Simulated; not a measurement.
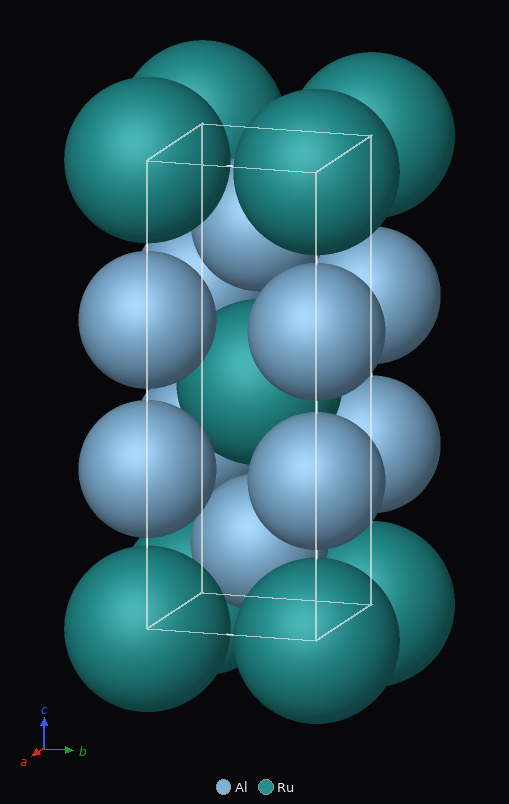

Space-filling drawing of the structure, looking slightly off an axis. The parallelepiped is the conventional unit cell. Cell: a = 3.12 Å, b = 3.12 Å, c = 8.42 Å, α = 90.00°, β = 90.00°, γ = 90.00°.

Starting structure: a structure listed in the Materials Project. Earlier steps of the study may have refined or changed the cell and positions. It was run through an electronic-structure code as a DFT input.

Q: What structure is drawn here?

A: It has the composition Al2Ru. The symmetry is that of I4/mmm (No. 139), on a body-centred tetragonal lattice. Content of the cell: 4 Al, 2 Ru (Z = 2).

Level of theory and settings: unnamed code, DFT PBEsol, scalar-relativistic, plane waves, PAW, plane-wave cutoff 420 eV, k-points about 0.16 Å⁻¹ apart, Gaussian smearing of 0.1 eV, no spin polarisation.

Q: What is the band gap, if any?

A: No gap: in this calculation bands cross the Fermi level.

Q: What charge does Bader's analysis assign to each element?

A: Al +1.47 e; Ru -2.94 e.

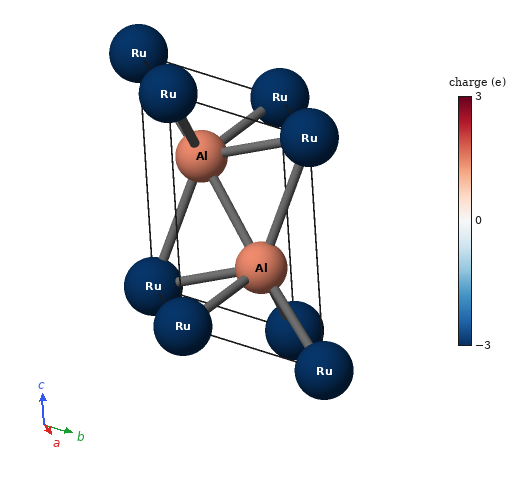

The atoms coloured by those charges. The run's cell of 3 atoms is drawn in a reduced setting, so axes and origin can differ from the first picture.

Q: Can this geometry be taken as optimised?

A: Yes. All forces vanish to within 0.01 eV/Å. The pressure is 0.0 GPa, close to zero.

A run of the PBEsol single point behind this (3 atoms in its input) took 4 min (wall time) on one thread of Intel Xeon at 2.5 GHz (Skylake/Cascade Lake), with a peak memory of 0.87 GiB. Launch command: `dft run input.yaml --threads 1 --pin off --max-ram 2560MiB --backend cpu --events-out ev --progress --plain --runs-dir out`. The host was shared, so the time is rough. The program was a development build.
